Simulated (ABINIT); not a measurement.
Phonons q calculation of GaP (part 4 of 4)

GaP (P6₃mc, 4 atoms in the cell); Kohn-Sham DFT of a periodic cell, LDA, JTH PAW LDA v2.0, no spin polarisation (ABINIT 10.8.3); cutoff 408.17 eV, 6×6×4 k-mesh, fixed occupations. The structure derives from a Materials Project entry.

Geometry of the input (Å; fractional positions):
```
3.8417  0.0000  0.0000
-1.9209  3.3270  0.0000
0.0000  0.0000  6.3329
Ga 0.3333  0.6667  0.0001
Ga 0.6667  0.3333  0.5001
P  0.3333  0.6667  0.3739
P  0.6667  0.3333  0.8739
```

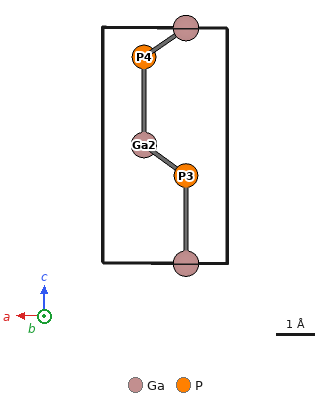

**Figure 1.** The input geometry (ball-and-stick view of the cell of the calculation, seen at an oblique angle; atoms are numbered from 1 in the order of the input).

What the program printed, continued
```
     iter   2DEtotal(Ha)        deltaE(Ha) residm    vres2
-ETOT  1   6360.0546102486      5.883E+03 3.182E+00 1.843E+08
 ETOT  2   205.89084125426     -6.154E+03 2.697E+00 3.386E+06
 ETOT  3   32.549188078315     -1.733E+02 5.291E-02 2.968E+05
 ETOT  4   21.034924786081     -1.151E+01 2.604E-03 1.487E+04
 ETOT  5   19.558104661946     -1.477E+00 2.926E-04 1.128E+03
 ETOT  6   19.512542514178     -4.556E-02 3.364E-05 3.280E+01
 ETOT  7   19.506135324802     -6.407E-03 2.026E-06 4.465E-01
 ETOT  8   19.505916133081     -2.192E-04 7.843E-08 5.436E-02
 ETOT  9   19.505910173593     -5.959E-06 9.766E-09 2.771E-02
 ETOT 10   19.505908162590     -2.011E-06 6.015E-10 1.295E-03
 ETOT 11   19.505907984858     -1.777E-07 6.507E-11 1.478E-04
 ETOT 12   19.505907970094     -1.476E-08 7.311E-12 1.886E-05
 ETOT 13   19.505907969145     -9.484E-10 5.036E-13 7.934E-07
 ETOT 14   19.505907969061     -8.407E-11 4.554E-14 1.220E-08
 ETOT 15   19.505907968997     -6.446E-11 2.593E-15 6.816E-09

 At SCF step   15       vres2   =  6.82E-09 < tolvrs=  1.00E-08 =>converged.
================================================================================

 ----iterations are completed or convergence reached----

 Mean square residual over all n,k,spin=   69.286E-17; max=  25.926E-16

 2DEtotal=    0.1950590797E+02 Ha. Also 2DEtotal=    0.530782795823E+03 eV
    (2DErelax=   -4.5783160705E+02 Ha. 2DEnonrelax=    4.7733751502E+02 Ha)
    (  non-var. 2DEtotal :    1.9505916342E+01 Ha)

================================================================================

 ---- first-order wavefunction calculations are completed ----

 ==> Compute Derivative Database <==

  Dynamical matrix, in cartesian coordinates,
   if specified in the inputs, asr has been imposed
     j1       j2             matrix element
  dir pert dir pert     real part    imaginary part

   1    1   1    1         0.0991164193         0.0000000000
   1    1   1    3        -0.0073811032         0.0000000000
   1    1   1    4         0.0902017277         0.0000000000

   2    1   2    1         0.0991164193         0.0000000000
   2    1   2    3        -0.0073811032         0.0000000000
   2    1   2    4         0.0902017278         0.0000000000

   3    1   3    1         0.1283438354         0.0000000000
   3    1   3    3        -0.0606731581        -0.0000000000
   3    1   3    4         0.0530445382        -0.0000000000

   1    2   1    2         0.0991164193         0.0000000000
   1    2   1    3        -0.0902017277        -0.0000000000
   1    2   1    4        -0.0073811032         0.0000000000

   2    2   2    2         0.0991164193         0.0000000000
   2    2   2    3        -0.0902017278        -0.0000000000
   2    2   2    4        -0.0073811032         0.0000000000

   3    2   3    2         0.1283438354         0.0000000000
   3    2   3    3        -0.0530445382         0.0000000000
   3    2   3    4        -0.0606731581        -0.0000000000

   1    3   1    1        -0.0073811779        -0.0000000000
   1    3   1    2        -0.0902017216         0.0000000000
   1    3   1    3         0.1000820964         0.0000000000

   2    3   2    1        -0.0073811778        -0.0000000000
   2    3   2    2        -0.0902017216         0.0000000000
   2    3   2    3         0.1000820964         0.0000000000

   3    3   3    1        -0.0606731795        -0.0000000000
   3    3   3    2        -0.0530445382        -0.0000000000
   3    3   3    3         0.1361942817         0.0000000000

   1    4   1    1         0.0902017216        -0.0000000000
   1    4   1    2        -0.0073811779        -0.0000000000
   1    4   1    4         0.1000820964         0.0000000000

   2    4   2    1         0.0902017216        -0.0000000000
   2    4   2    2        -0.0073811778        -0.0000000000
   2    4   2    4         0.1000820964         0.0000000000

   3    4   3    1         0.0530445382         0.0000000000
   3    4   3    2        -0.0606731795        -0.0000000000
   3    4   3    4         0.1361942817         0.0000000000

  Phonon wavevector (reduced coordinates) :  0.00000  0.00000  0.50000
 Phonon energies in Hartree :
   3.133191E-04  3.133191E-04  3.133191E-04  3.133191E-04  7.274277E-04
   7.274277E-04  1.566603E-03  1.566603E-03  1.566603E-03  1.566603E-03
   1.700826E-03  1.700826E-03
 Phonon frequencies in cm-1    :
   6.876559E+01  6.876559E+01  6.876559E+01  6.876559E+01  1.596519E+02
   1.596519E+02  3.438295E+02  3.438295E+02  3.438295E+02  3.438295E+02
   3.732882E+02  3.732882E+02

== END DATASET(S) ==============================================================
================================================================================

 -outvars: echo values of variables after computation  --------
            acell      1.0000000000E+00  1.0000000000E+00  1.0000000000E+00 Bohr
           etotal1    -1.7207591148E+02
           etotal2     1.7270998928E+01
           etotal3     1.9505907969E+01
            fcart1    -1.4835926646E-28 -4.2827631212E-28 -1.7526536137E-04
                       4.4507779937E-28 -8.5655262428E-29 -1.7526536137E-04
                      -2.9671853292E-28  3.4262104970E-28  1.7526536137E-04
                       0.0000000000E+00  1.7131052485E-28  1.7526536137E-04
            fcart2     0.0000000000E+00  0.0000000000E+00  0.0000000000E+00
                       0.0000000000E+00  0.0000000000E+00  0.0000000000E+00
                       0.0000000000E+00  0.0000000000E+00  0.0000000000E+00
                       0.0000000000E+00  0.0000000000E+00  0.0000000000E+00
            fcart3     0.0000000000E+00  0.0000000000E+00  0.0000000000E+00
                       0.0000000000E+00  0.0000000000E+00  0.0000000000E+00
                       0.0000000000E+00  0.0000000000E+00  0.0000000000E+00
                       0.0000000000E+00  0.0000000000E+00  0.0000000000E+00
            rprim      7.2597965397E+00  0.0000000000E+00  0.0000000000E+00
                      -3.6298982698E+00  6.2871682298E+00  0.0000000000E+00
                       0.0000000000E+00  0.0000000000E+00  1.1967508425E+01
           strten1     9.6772531604E-05  9.6772531408E-05  9.9388739970E-05
                       0.0000000000E+00  0.0000000000E+00 -4.3244040753E-14
           strten2     0.0000000000E+00  0.0000000000E+00  0.0000000000E+00
                       0.0000000000E+00  0.0000000000E+00  0.0000000000E+00
           strten3     0.0000000000E+00  0.0000000000E+00  0.0000000000E+00
                       0.0000000000E+00  0.0000000000E+00  0.0000000000E+00
           xangst      1.7639170725E-11  2.2180174307E+00  3.4508150422E-04
                       1.9208594410E+00  1.1090087154E+00  3.1668114444E+00
                       1.7639170725E-11  2.2180174307E+00  2.3681717579E+00
                       1.9208594410E+00  1.1090087154E+00  5.5346381208E+00
             xred      3.3333333333E-01  6.6666666667E-01  5.4490000000E-05
                       6.6666666667E-01  3.3333333333E-01  5.0005449000E-01
                       3.3333333333E-01  6.6666666667E-01  3.7394551000E-01
                       6.6666666667E-01  3.3333333333E-01  8.7394551000E-01
 Calculation completed.
```

Summary

| quantity | value |
| --- | --- |
| outcome | converged |
| space group (tolerance 0.01 Å) | P6₃mc (186) |
| electrons treated | 36 |
| free energy | −4682.4241 eV |
| Fermi energy of the self-consistent step | 5.125 eV |
| pressure | −2.87 GPa |
| largest force (length of the vector) | 0.009 eV/Å |
| wall time | 8 min (CPU time 32 min) |
| peak memory | 0.76 GiB |

Notes

Further notes kept with the run: chneut/=0 not allowed with q/=0 => chneut reset to 0 locally; asr/=0 not allowed with q/=0 => asr reset to 0 locally. Points of doubt noted for this run: cutoff too low for stress.

Hardware: 4 MPI ranks of Arm Neoverse V1. The host was shared with other jobs.
